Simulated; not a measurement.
## Single-point calculation, with input and output: Si4C4N

System: Si4C4N (slab, 9 atoms in the cell).
Method: DFT, LDA, plane waves, norm-conserving potentials.

The structure derives from an entry of the Crystallography Open Database. The run did not end well. Figures and captions count atoms from 1; the log counts them from 0 in places.

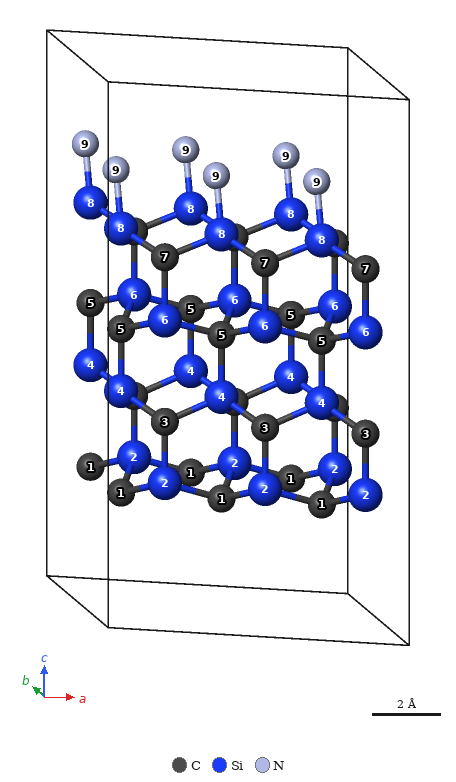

Fig. 1: The input geometry (ball-and-stick view of the 3 × 2 repeat of the cell, with the vacuum cut short, seen slightly off an axis; atoms are numbered from 1 in the order of the input). Near neighbours in the crystal (not all of them lie inside the picture): C has 3 Si at 1.87 Å; Si has 4 C at 1.86 to 1.95 Å; C has 4 Si at 1.85 to 1.95 Å; Si has 3 C at 1.85 Å and 1 N at 1.75 Å; N has 1 Si at 1.75 Å.

**Input file**
```yaml
crystal:
  lattice:
    - [3.0563072981, 0.0, 0.0]
    - [-1.5281536491, 2.646839762, 0.0]
    - [0.0, 0.0, 23.6379955727]
  atoms:
    - { symbol: C, position: [0.3333333333, 0.6666666667, 0.1692190858] }
    - { symbol: Si, position: [0.6666666667, 0.3333333333, 0.19557738] }
    - { symbol: C, position: [0.6666666667, 0.3333333333, 0.2753264155] }
    - { symbol: Si, position: [0.3333333333, 0.6666666667, 0.3016847098] }
    - { symbol: C, position: [0.3333333333, 0.6666666667, 0.3826346385] }
    - { symbol: Si, position: [0.6666666667, 0.3333333333, 0.4074695388] }
    - { symbol: C, position: [0.6666666667, 0.3333333333, 0.4898182627] }
    - { symbol: Si, position: [0.3333333333, 0.6666666667, 0.5134951284] }
    - { symbol: "N", position: [0.3333333333, 0.8333333333, 0.5844268022], spin: 3.0 }
kpoints:
  mp_grid: { grid: [9, 9, 1] }
hamiltonian:
  xc: lda
  pseudopotentials: { kind: nc }
scf:
  occupations: { method: gaussian, width: 0.05 }
output:
  forces: true
  eigenvalues: true
magnetization:
  spin_polarized: true
efield:
  axis: 3
  dipole_correction: true
  ramp_width: 0.04
accuracy: low
```

Hardware: 1 thread of Arm Neoverse V2, 24 GiB of memory available, shared host.

Launched with:
```bash
dft run input.yaml --threads 1 --pin off --max-ram 3072MiB --backend cpu --events-out ev --progress --plain --runs-dir out
```

**Log**
```
settings of this run that can trade accuracy for cost: basis.ecutrho_ratio < 4; accuracy: low. Do not mix this run's numbers with those of runs without the same settings; the input reference describes each key
Engine: dft, aarch64-unknown-linux-gnu
Pseudopotentials: kind: nc
Pseudopotential: C, nc, valence charge 4, recommended cutoff 1115.666836 eV (normal), C.nc.paw (PseudoDojo's, or run here from an input of PseudoDojo's: the run reads no file of this project's for it)
Pseudopotential: Si, nc, valence charge 4, recommended cutoff 435.38218 eV (normal), Si.nc.paw (PseudoDojo's, or run here from an input of PseudoDojo's: the run reads no file of this project's for it)
Pseudopotential: N, nc, valence charge 5, recommended cutoff 1142.878222 eV (normal), N.nc.paw (PseudoDojo's, or run here from an input of PseudoDojo's: the run reads no file of this project's for it)
Functional definition: SPW92
  exchange = slater_x
  correlation = pw_c
Crystal: 9 atoms, lattice volume = 191.221 Å³
Basis set: ecut = 1142.878222 eV, 16889 PW (Γ)
Bands: 29, of which v1, the nominal top of the filled ones, is band 19 counted from 1 (18 counted from 0)
Symmetry: 1 space group operations
k-points: 41 of 81 (time reversal used)
Non-local potential: C, projectors of the file, l = 0: 2, l = 1: 2
Non-local potential: Si, projectors of the file, l = 0: 2, l = 1: 2, l = 2: 2
Non-local potential: N, projectors of the file, l = 0: 2, l = 1: 2
Initial density: superposition of atomic densities (neutral atoms: chi_scale 0, normalization atom)
Starting moments: Σ|m| = 3 μB on 1 of 9 sites
Initial wavefunctions: pseudopotential atomic-orbital guess
Functional: x = slater, c = lda
SCF iter   1: F=—  HF=-1405.430503 eV  |F-HF|=—  |Δ(HF+E_count)|=         —  Δρ=5.57e-2 (↑5.57e-2 ↓5.42e-2)  dr2=6.81e1  dr2_m=1.27e-1  M=2.939 μB ∫|m|=2.942 μB  β_m=0.30  ethr=3.10e-3  p=0.000 e·Å  D=7.36e-8 V/Å  ΔV_dip=-0.00 eV  dr2_dipole=3.26e1  V_vac-E_F(+/−)=9.52/9.52 eV  ⟨swp⟩=11.1  Hψ=17812  notcnv=0  defer=39
efield: sawtooth ramp at fractional position 0.8568 (placed from the atoms, in the widest stretch of the axis that holds none; the zero of the levels goes with the place), width 0.0400; the density the first Hamiltonian is built on has a dipole p = 0.000 e·Å; the dipole correction subtracts the counter field D = 7.36e-8 V/Å, which shifts the + side's vacuum level by -0.00 eV against the − side's; the planar-averaged density in the ramp window peaks in size at 2.3e-7 e/Å³
preconditioner: auto → none  [insulator: Δε(μ)=0.062 eV  Ē_g=12.421 eV  σ=0.050 eV  W_gap=0.56  n_scr=14 (ndim 8)  ℏωp=16.3 eV  f_vac=0.449  D(μ)=1.80/eV (n_scr^D=8)  ε∞_Penn≈2.7]
SCF iter   2: F=—  HF=-1858.818323 eV  |F-HF|=—  |Δ(HF+E_count)|=    4.53e2  Δρ=2.00e-1 (↑1.56e-1 ↓2.00e-1)  dr2=1.39e4  dr2_m=3.73e0  M=0.880 μB ∫|m|=0.904 μB  β_m=0.30  ethr=3.10e-3  p=2.492 e·Å  D=2.36e0 V/Å  ΔV_dip=-55.74 eV  dr2_dipole=1.46e4  V_vac-E_F(+/−)=-11.60/44.13 eV  ⟨swp⟩=29.1  Hψ=56311  notcnv=0  defer=549  κ⁻¹=1.0e0(r=1)
preconditioner: auto → LDOS  [metal: Δε(μ)=0.001 eV  Ē_g=14.437 eV  σ=0.050 eV  W_gap=0.02  n_scr=14 (ndim 8)  ℏωp=15.0 eV  f_vac=0.453  D(μ)=3.67/eV (n_scr^D=14)]
spin=Collinear: LDOS preconditioning applied to the charge; magnetization (m = ρ↑ − ρ↓) channel mixes plain (no charge-response kernel on spin).
SCF iter   3: F=—  HF=-1418.347591 eV  |F-HF|=—  |Δ(HF+E_count)|=    4.40e2  Δρ=8.40e-2 (↑5.24e-2 ↓8.40e-2)  dr2=5.20e2  dr2_m=1.24e0  M=0.092 μB ∫|m|=0.405 μB  β_m=0.30  ethr=3.10e-3  p=0.365 e·Å  D=3.45e-1 V/Å  ΔV_dip=-8.16 eV  dr2_dipole=3.65e2  V_vac-E_F(+/−)=3.87/12.03 eV  ⟨swp⟩=15.4  Hψ=26701  notcnv=0  defer=447  κ⁻¹=3.7e-3(r=2)
SCF iter   4: F=—  HF=-1401.287017 eV  |F-HF|=—  |Δ(HF+E_count)|=    1.71e1  Δρ=4.32e-2 (↑3.78e-2 ↓4.32e-2)  dr2=8.94e1  dr2_m=1.02e-1  M=0.820 μB ∫|m|=0.878 μB  β_m=1.00  ethr=3.10e-3  p=-0.014 e·Å  D=-1.29e-2 V/Å  ΔV_dip=0.30 eV  dr2_dipole=6.46e1  V_vac-E_F(+/−)=9.42/9.13 eV  ⟨swp⟩=10.5  Hψ=12116  notcnv=0  defer=361  κ⁻¹=8.0e-5(r=3)
SCF iter   5: F=—  HF=-1399.665236 eV  |F-HF|=—  |Δ(HF+E_count)|=    1.62e0  Δρ=3.46e-2 (↑3.46e-2 ↓2.96e-2)  dr2=5.54e1  dr2_m=4.84e-2  M=0.711 μB ∫|m|=0.722 μB  β_m=0.30  ethr=3.10e-3  p=-0.041 e·Å  D=-3.88e-2 V/Å  ΔV_dip=0.92 eV  dr2_dipole=3.69e1  V_vac-E_F(+/−)=7.99/7.06 eV  ⟨swp⟩=9.8  Hψ=9545  notcnv=0  defer=319  κ⁻¹=5.2e-5(r=4)
SCF iter   6: F=—  HF=-1398.159787 eV  |F-HF|=—  |Δ(HF+E_count)|=    1.51e0  Δρ=2.29e-2 (↑2.29e-2 ↓1.93e-2)  dr2=3.85e1  dr2_m=2.52e-2  M=0.679 μB ∫|m|=0.729 μB  β_m=1.00  ethr=3.10e-3  p=-0.091 e·Å  D=-8.57e-2 V/Å  ΔV_dip=2.03 eV  dr2_dipole=2.82e1  V_vac-E_F(+/−)=8.74/6.71 eV  ⟨swp⟩=6.0  Hψ=6288  notcnv=0  defer=283  κ⁻¹=6.1e-6(r=5)
SCF iter   7: F=—  HF=-1399.082296 eV  |F-HF|=—  |Δ(HF+E_count)|=   9.23e-1  Δρ=3.20e-2 (↑3.20e-2 ↓2.80e-2)  dr2=9.36e1  dr2_m=3.94e-2  M=0.711 μB ∫|m|=0.748 μB  β_m=1.00  ethr=3.10e-3  p=-0.083 e·Å  D=-7.86e-2 V/Å  ΔV_dip=1.86 eV  dr2_dipole=6.98e1  V_vac-E_F(+/−)=9.43/7.59 eV  ⟨swp⟩=8.3  Hψ=5692  notcnv=0  defer=296  κ⁻¹=3.8e-6(r=6)
SCF iter   8: F=—  HF=-1397.875634 eV  |F-HF|=—  |Δ(HF+E_count)|=    1.21e0  Δρ=2.04e-2 (↑2.04e-2 ↓1.15e-2)  dr2=2.24e1  dr2_m=7.11e-2  M=0.832 μB ∫|m|=0.997 μB  β_m=1.00  ethr=3.10e-3  p=-0.086 e·Å  D=-8.10e-2 V/Å  ΔV_dip=1.91 eV  dr2_dipole=1.70e1  V_vac-E_F(+/−)=8.80/6.89 eV  ⟨swp⟩=5.1  Hψ=4037  notcnv=0  defer=280  κ⁻¹=7.8e-7(r=7)
SCF iter   9: F=—  HF=-1397.820121 eV  |F-HF|=—  |Δ(HF+E_count)|=   5.55e-2  Δρ=1.66e-2 (↑1.66e-2 ↓6.20e-3)  dr2=1.05e1  dr2_m=7.34e-2  M=0.865 μB ∫|m|=1.391 μB  β_m=1.00  ethr=3.10e-3  p=-0.086 e·Å  D=-8.14e-2 V/Å  ΔV_dip=1.92 eV  dr2_dipole=7.97e0  V_vac-E_F(+/−)=8.70/6.77 eV  ⟨swp⟩=2.4  Hψ=2808  notcnv=0  defer=244  κ⁻¹=6.7e-8(r=8)
SCF iter  10: F=—  HF=-1397.808037 eV  |F-HF|=—  |Δ(HF+E_count)|=   1.21e-2  Δρ=8.76e-3 (↑7.25e-3 ↓8.76e-3)  dr2=1.01e-1  dr2_m=1.08e-1  M=0.644 μB ∫|m|=2.005 μB  β_m=1.00  ethr=3.10e-3  p=-0.090 e·Å  D=-8.47e-2 V/Å  ΔV_dip=2.00 eV  dr2_dipole=6.32e-2  V_vac-E_F(+/−)=8.57/6.57 eV  ⟨swp⟩=2.7  Hψ=2910  notcnv=0  defer=239  κ⁻¹=7.0e-8(r=8)
SCF iter  11: F=—  HF=-1397.970804 eV  |F-HF|=—  |Δ(HF+E_count)|=   1.63e-1  Δρ=1.03e-2 (↑1.03e-2 ↓5.82e-3)  dr2=5.76e-1  dr2_m=1.01e-1  M=0.603 μB ∫|m|=2.621 μB  β_m=1.00  ethr=2.74e-4  p=-0.088 e·Å  D=-8.32e-2 V/Å  ΔV_dip=1.97 eV  dr2_dipole=4.06e-1  V_vac-E_F(+/−)=8.53/6.56 eV  ⟨swp⟩=6.3  Hψ=5907  notcnv=0  defer=247  κ⁻¹=1.2e-6(r=8)
SCF iter  12: F=—  HF=-1398.065917 eV  |F-HF|=—  |Δ(HF+E_count)|=   9.51e-2  Δρ=8.82e-3 (↑8.82e-3 ↓2.85e-3)  dr2=9.48e-1  dr2_m=3.93e-2  M=0.727 μB ∫|m|=2.844 μB  β_m=1.00  ethr=2.74e-4  p=-0.088 e·Å  D=-8.32e-2 V/Å  ΔV_dip=1.97 eV  dr2_dipole=6.80e-1  V_vac-E_F(+/−)=8.61/6.64 eV  ⟨swp⟩=5.1  Hψ=5138  notcnv=0  defer=236  κ⁻¹=1.9e-6(r=8)
SCF iter  13: F=—  HF=-1398.083678 eV  |F-HF|=—  |Δ(HF+E_count)|=   1.78e-2  Δρ=7.82e-3 (↑7.82e-3 ↓2.92e-3)  dr2=8.76e-1  dr2_m=1.83e-2  M=0.799 μB ∫|m|=2.923 μB  β_m=1.00  ethr=2.74e-4  p=-0.092 e·Å  D=-8.70e-2 V/Å  ΔV_dip=2.06 eV  dr2_dipole=6.03e-1  V_vac-E_F(+/−)=8.60/6.54 eV  ⟨swp⟩=2.4  Hψ=2759  notcnv=0  defer=227  κ⁻¹=2.3e-6(r=8)
SCF iter  14: F=—  HF=-1398.097932 eV  |F-HF|=—  |Δ(HF+E_count)|=   1.43e-2  Δρ=7.23e-3 (↑7.23e-3 ↓3.17e-3)  dr2=9.78e-1  dr2_m=9.53e-3  M=0.805 μB ∫|m|=2.943 μB  β_m=1.20  ethr=2.74e-4  p=-0.086 e·Å  D=-8.12e-2 V/Å  ΔV_dip=1.92 eV  dr2_dipole=6.84e-1  V_vac-E_F(+/−)=8.48/6.56 eV  ⟨swp⟩=1.6  Hψ=2352  notcnv=0  defer=220
Mixer restart at iter 14: flushing history
spin-set hold released at iteration 14 (site moments contracting): the magnetisation degrees of freedom join the quasi-Newton model from the next iteration; the mixer history was flushed
SCF iter  15: F=—  HF=-1398.068334 eV  |F-HF|=—  |Δ(HF+E_count)|=   2.96e-2  Δρ=3.74e-3 (↑3.74e-3 ↓3.62e-3)  dr2=5.18e-1  dr2_m=3.88e-4  M=0.852 μB ∫|m|=2.946 μB  β_m=0.44  ethr=2.74e-4  p=-0.096 e·Å  D=-9.06e-2 V/Å  ΔV_dip=2.14 eV  dr2_dipole=3.68e-1  V_vac-E_F(+/−)=8.55/6.40 eV  ⟨swp⟩=4.5  Hψ=3400  notcnv=0  defer=254
```

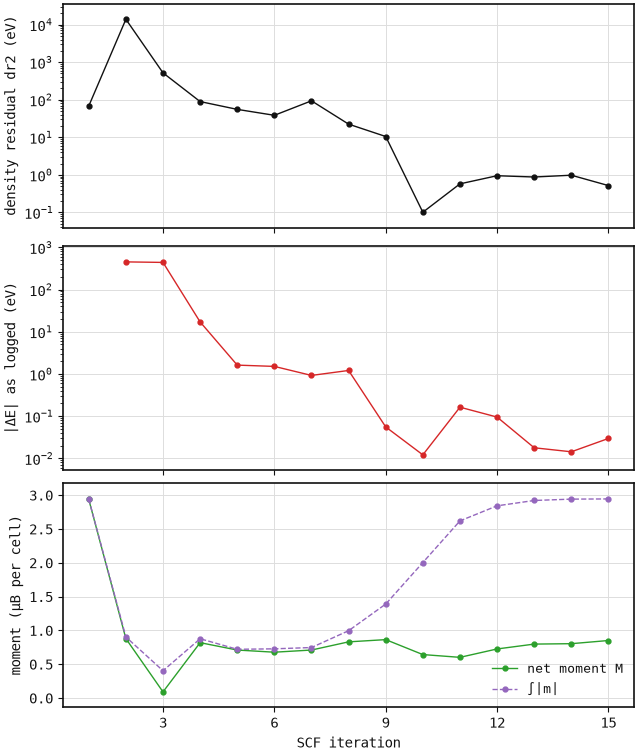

Fig. 2: Convergence of the self-consistent field: density residual dr2, size of the energy change and magnetic moment against the SCF iteration. The run ended after 15 iterations. The net moment goes from 2.9 to 0.9 μB per cell, with excursions between 0.1 and 2.9 on the way.

```
density mixer auto → msr1: a metal under ldos (density of states about μ 0.67 of a free-electron gas's, 14 screened modes)
```

**Outcome**

| quantity | value |
| --- | --- |
| outcome | stopped at the time limit |
| wall time | 5.8 min |
| peak memory | 1.3 GiB |

**Diagnosis**

Settings chosen away from the usual ones: accuracy set to low; hamiltonian.pseudopotentials set to {"kind": "nc"}; basis.ecutwfc removed. The run was cut off by its time limit, so the output is incomplete. The input asks for low accuracy.
